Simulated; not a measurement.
**A point defect in TiO2: densities and their changes**

Supercell: a = 7.53 Å, b = 7.84 Å, c = 10.44 Å, α = 83.36°, β = 79.60°, γ = 76.10°.

Theory: DFT PBE, scalar-relativistic, plane waves, PAW.

Core electrons are frozen (PAW), so the maps are meaningful between the atoms, not at the nuclei.

Part 1: The defect

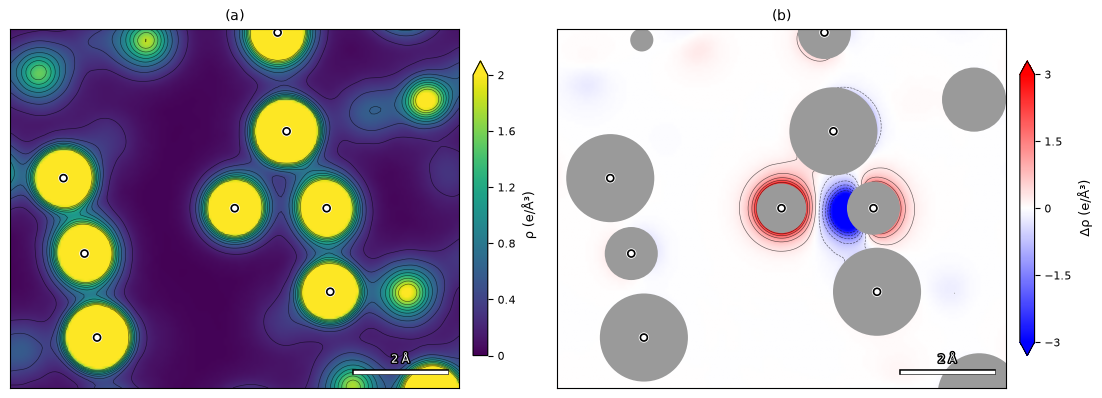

A point defect in TiO2, in a 48-site supercell (relaxed): (a) valence pseudo-density and (b) its difference from the perfect crystal, on a plane through the defect site (centre) and two of its neighbours; periodic copies of the defect may show near the edges. Circles mark nuclei; grey discs cover the cores in (b).

Host space group C2/m; k mesh 2×2×1, Gaussian smearing of 0.05 eV; spin-polarised. The host cell comes from a database of computed structures, not from a measurement. Periodic copies of the defect are only 7.5 Å apart, so its states may overlap. The defect started at one place with small seeded moments; other sites and spin states weren't tried.

Which defect is it: interstitial F, a titanium vacancy or an oxygen vacancy?

Interstitial F: the cell holds an extra atom off the host sites. Counted by group (filled d shells left out), the cell holds 7 valence electrons more than the perfect one.

Part 2: Spin

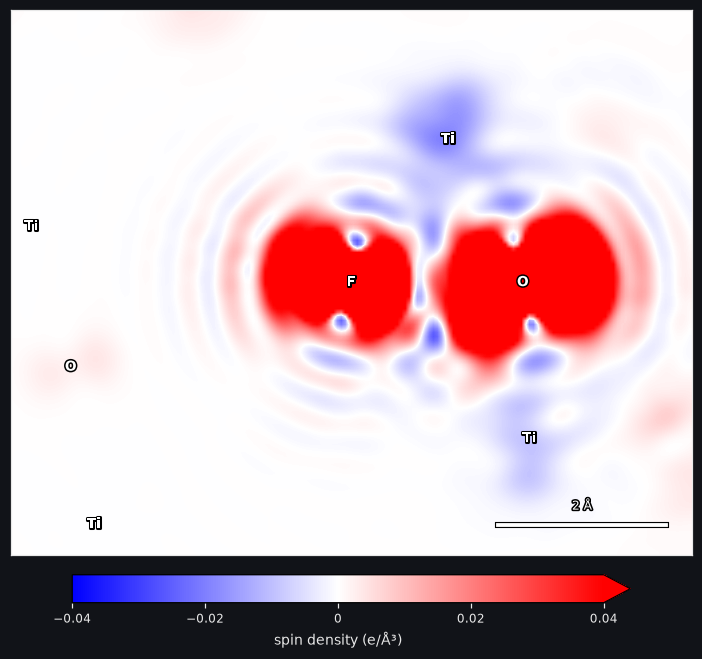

*Interstitial F in TiO2 (48-site supercell, relaxed). Spin density (up less down): a map on a plane through the defect site (centre) and two of its neighbours; periodic copies of the defect may show near the edges.*

How large is the moment, and where does it sit?

The supercell carries 1.0 μB.
- The unpaired spin is localised: about 90 % of it stands above the even share that like atoms far from the site hold, and about 90 % lies on the three atoms within 2.4 Å of the site, out of 49. The largest shares are on one O atom 2.0 Å from the site (55 %) and the F atom at the site (30 %).
- Shares are sums over atomic cells sized by the Bader volumes.

Part 3: States near the Fermi level

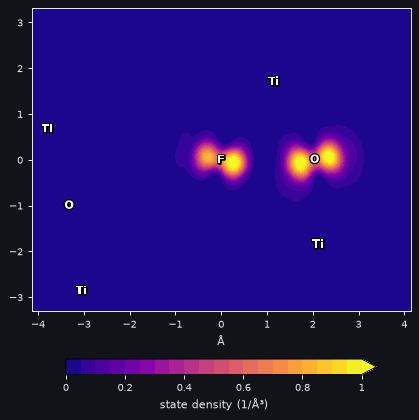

Interstitial F in TiO2 (48-site supercell, relaxed). Density of the Kohn–Sham states between +0.41 and +0.48 eV from the Fermi level (set midway between the highest filled and lowest empty level), scaled to one electron: a map on a plane through the defect site (centre) and two of its neighbours; periodic copies of the defect may show near the edges.

Describe this state.

The state is localised: about 85 % of it stands above the even share that like atoms far from the site hold, and about 80 % lies on the three atoms within 2.4 Å of the site, out of 49. The largest shares are on one O atom 2.0 Å from the site (45 %) and the F atom at the site (30 %).
Shares are sums over atomic cells sized by the Bader volumes.
Projected on a minimal set of atomic orbitals, a measure other than the cells, its character is O 2p (60 %) and F 2p (30 %).
The window holds 1 spin-orbital, empty, all of one spin.
The perfect supercell's gap on this k mesh is 2.8 eV (semilocal functionals narrow gaps, and a coarse mesh can miss the band edges).

Part 4: Changing the charge

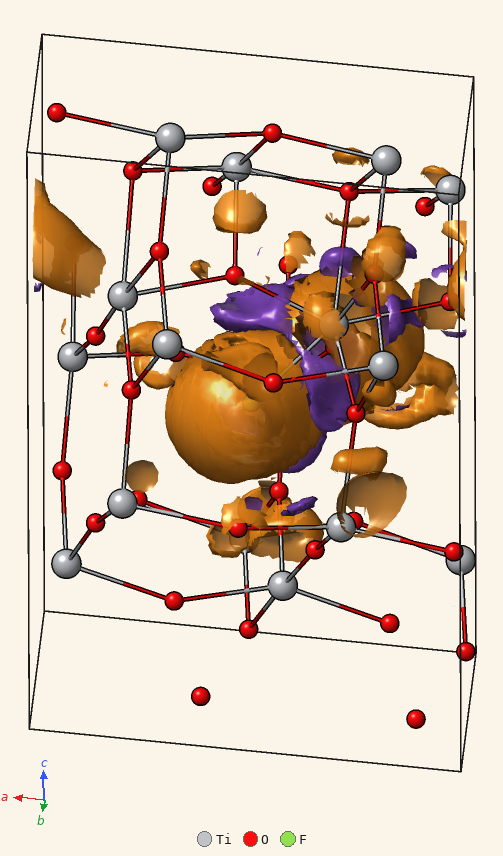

Interstitial F in TiO2 (48-site supercell, charge −1 at the neutral defect's positions). Change of density from the neutral defect, for each electron added, positive where density is gained: orange surfaces at +0.006 and purple ones at −0.006 1/Å³, in the supercell (defect at the centre) seen at an oblique angle (the regions close to the nuclei are left out). Cores are masked to 1.0 Å (Ti), 0.6 Å (O) and 0.6 Å (F).

Host space group C2/m; k mesh 2×2×1, Gaussian smearing of 0.05 eV; spin-polarised; the charge is compensated by a uniform background, with no correction for the cell's size. The host cell comes from a database of computed structures, not from a measurement. Periodic copies of the defect are only 7.5 Å apart, so its states may overlap. The defect started at one place with small seeded moments; other sites and spin states weren't tried.

Where does the charge come from or go?

The map is the change of the whole density, so it holds the host's screening as well as the carrier: about 30 % of it stands above the even share that like atoms far from the site hold, and about 35 % lies on the three atoms within 2.4 Å of the site, out of 49. The largest shares are on one O atom 2.0 Å from the site (20 %) and the F atom at the site (15 %).
Shares are sums over atomic cells sized by the Bader volumes.
The moment goes from 1.0 to 0.0 μB.
The moment changes by about one μB, so the electron added is of one spin; this alone doesn't say whether it belongs to the defect or to a host band.

Time and hardware: 5 timed runs behind this (inputs of 48 to 49 atoms) took 25 s to 8.4 min of wall time each (median 5.8 min), on 4 threads of Arm Neoverse N1. Launch command: `dft run input.yaml --threads 4 --pin off --max-ram 10240MiB --backend cpu --events-out ev --progress --plain --runs-dir out`. The machines were shared, so the times are rough. The program was a development build.
